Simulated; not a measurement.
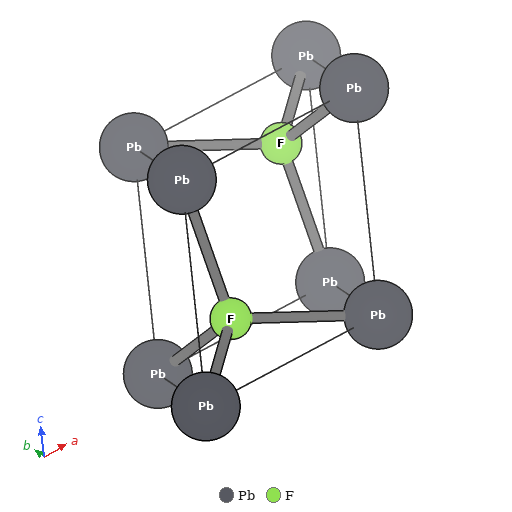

System: PbF₂, space group Fm-3m (No. 225). The picture shows the cell.

Starting cell:
```
CELL_PARAMETERS angstrom
0.00000 2.96366 2.96366
2.96366 0.00000 2.96366
2.96366 2.96366 0.00000
ATOMIC_POSITIONS crystal
Pb 0.00000 0.00000 0.00000
F 0.75000 0.75000 0.75000
F 0.25000 0.25000 0.25000
```

Calculation: Born effective charges by linear response at the zone centre, in units of the proton charge, Cartesian axes of the given cell; plane-wave DFT, no spin polarisation. Level: PBE.

| setting | value |
| --- | --- |
| k mesh | 8×8×8 |
| occupations | fixed |
| potentials | built-in PAW |
| wave cutoff | 420 eV |
| density cutoff | 1680 eV |
| program settings | xc grid level 2, xc grid task field_response |

What does the calculation give for the mean Born effective charge of each atom? The cases: Pb; F 1; F 2.

The largest in size is that of Pb, 3.20 e, and the charges add up to 0.00 e. The charges are isotropic.

```tsv
atom	mean Born effective charge (e)
Pb	3.198
F 1	-1.599
F 2	-1.599
```

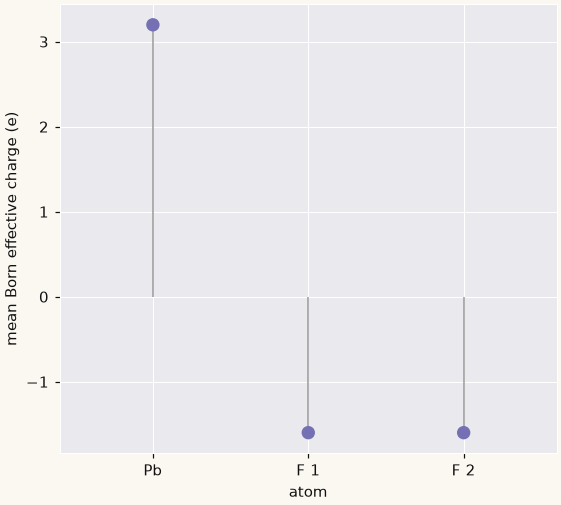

Note: spin-orbit coupling left out, heavy elements.

Time and hardware: the run behind this (3 atoms in its input) took 5 s of wall time on 2 threads of Intel Xeon 6975P-C (Granite Rapids), with a peak memory of 0.51 GiB. The command was `dft run input.yaml --threads 2 --pin off --max-ram 5632MiB --backend cpu --events-out ev --progress --plain --runs-dir out`. The host was shared with other jobs. The program was a development build.
